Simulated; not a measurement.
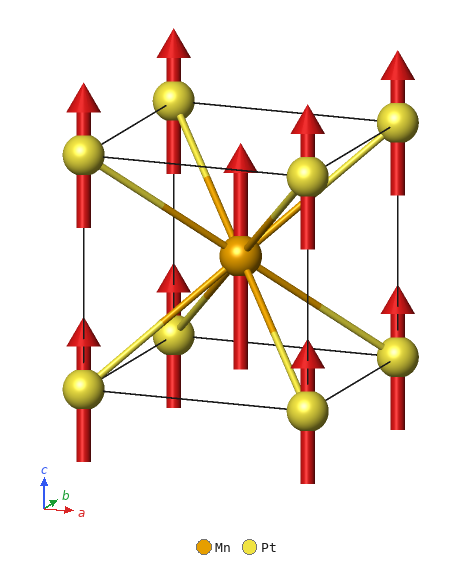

Shown here is a ball-and-stick view of the crystal, taken slightly off an axis. Atoms at the boundary of the simulation cell (the box) are drawn once for each face, edge or corner they touch. Arrows are the site magnetic moments above 0.25 μB; longer means larger, and red and blue are up and down (without spin-orbit coupling the axis itself is arbitrary).

This is the state reached for MnPt. Level of theory and settings: DFT PBE, scalar-relativistic, plane waves, PAW, a basis cut at 420 eV, 14×14×14 k-points, Gaussian smearing of 0.1 eV, collinear spins.

Characterise the magnetic order.

Answer. Ferromagnetic (within this cell). Site moments: 1 Mn +3.9 μB and 1 Pt +0.4 μB. The net spin moment of the whole cell is 4.5 μB.

Origin of the cell: a structure as deposited in the Crystallography Open Database, with elements exchanged, so it need not be a known form of the compound. The picture shows the end point of a geometry optimisation with the program, DFT PBE, scalar-relativistic, plane waves, PAW.

Time and hardware: the PBE cell relaxation behind this (2 atoms in its input) took 1.7 min (wall time) on one thread (processor not recorded). Command: `dft run input.yaml --threads 1 --pin off --max-ram 1331MiB --backend cpu --events-out ev --progress --plain --runs-dir out`. The program was a development build.
